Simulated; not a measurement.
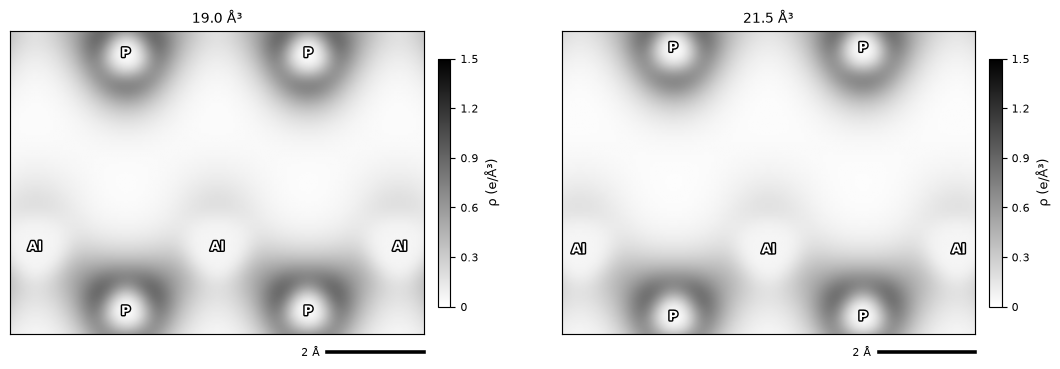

AlP. The valence electron density of cells scaled evenly to different volumes (given per atom above each panel), on the (101̄) plane of each (indices in the axes of the cell below), at one length scale and on one colour scale.

Level of theory: Kohn-Sham DFT of a periodic cell, PBE0, built-in PAW.

The density is the valence pseudo-density of a PAW calculation; it isn't the true density close to the nuclei.

The largest cell:

```yaml
crystal:
  lattice:
    - [0.00000, 2.77895, 2.77895]
    - [2.77895, 0.00000, 2.77895]
    - [2.77895, 2.77895, 0.00000]
  atoms:
    - { symbol: P, position: [0.75000, 0.75000, 0.75000] }
    - { symbol: Al, position: [0.00000, 0.00000, 0.00000] }
```

| volume (Å³/atom) | Al–P contact in the plane (Å) | ρ at its midpoint (e/Å³) | pressure (GPa) | gap on the mesh (eV) | 
| --- | --- | --- | --- | --- |
| 19.03 | 2.312 | 0.570 | 8.4 | 2.84 | 
| 20.25 | 2.360 | ? | ? | ? | 
| 21.46 | 2.407 | 0.504 | −3.5 | 3.06 | 

What values belong in the row with question marks?

Over the known rows ln ρ falls by 1.30 per Å of Al–P distance (the line through the two), which gives 0.536 e/Å³ at 2.360 Å; the calculation gives 0.535 e/Å³. For the pressure, a straight line in volume between the neighbouring rows gives 2.4 GPa; the calculation gives 1.5, lower because pressure rises ever faster on compression. For the gap on the mesh, a straight line in volume between the neighbouring rows gives 2.95 eV; the calculation gives 2.96.

Time and hardware: 3 timed runs behind this (PBE0 single point; inputs of 2 atoms) needed 17 to 26 s of wall time each, on 2 threads of Intel Xeon at 2.5 GHz (Skylake/Cascade Lake). Launch command: `dft run input.yaml --threads 2 --pin off --max-ram 5632MiB --backend cpu --events-out ev --progress --plain --runs-dir out`. The hosts were shared, so the times are rough. The program was a development build.
